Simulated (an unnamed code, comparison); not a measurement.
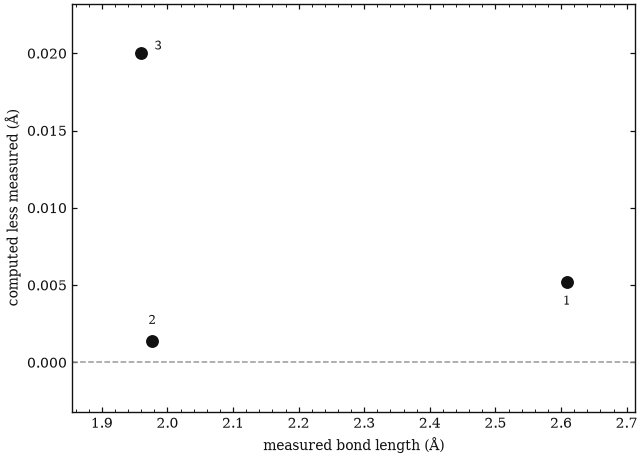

The picture above shows the comparison of calculated and measured values of the bond length for CaCu₃Ti₄O₁₂ (cubic ordered perovskite), space group Im-3 (No. 204). The deviations are plotted against the measured values. Points: 1 = Ca-O no.3; 2 = Cu-O no.1; 3 = Ti-O no.2.

Calculation (unnamed code): density functional and related methods for the ideal system with static nuclei, beside a published experiment.

- measurement temperature: 300 K
- method: PBE
- wave cutoff: 420 eV
- k mesh: 6x6x6

The measurement: synchrotron powder XRD, Rietveld; powder.

Q: How well does the calculation follow the measurement?

A: The mean deviation, computed less measured, is 0.009 Å and the mean absolute deviation 0.009 Å; every computed value is too high.

Q: Which value is missed most?

A: The largest miss is that of Ti-O no.2: 1.979 computed against 1.959 Å measured.

Note: about the measurement of Cu-O no.1: paper prints multiplicity x2, whereas the square-planar coordination has four equal short bonds; same square-planar Cu–O bond; four equal bonds by symmetry, despite the printed multiplicity.

Notes kept with the whole set of runs made for this paper; some concern runs or levels that aren't shown here:
- Several PBE runs start on purpose from the saved state of the run before and warn of a different spin seed; their moments stay within 0.005 μB of the ground state's.
- Several PBE+U runs start on purpose from the saved state of the run before and warn of a different spin seed; their moments stay within 0.005 μB of the ground state's.
- Under +U the open shells can settle in a state that is not the lowest; the run searched for lower states on a coarse mesh only.

Wall time of the runs with 20 atoms in the input, where recorded: PBE+U relaxation, 11 s on 8 threads of Intel Xeon 6975P-C (Granite Rapids); PBE cell relaxation, 75 s on 8 threads of AMD EPYC 7R43 (Zen 3). Launch command: `dft run input.yaml --threads 8 --pin off --max-ram 22528MiB --backend cpu --events-out ev --progress --plain --runs-dir out`. The times give a sense of scale, and aren't a controlled comparison. The hosts were shared, so the times are rough. The unnamed code was a development build.
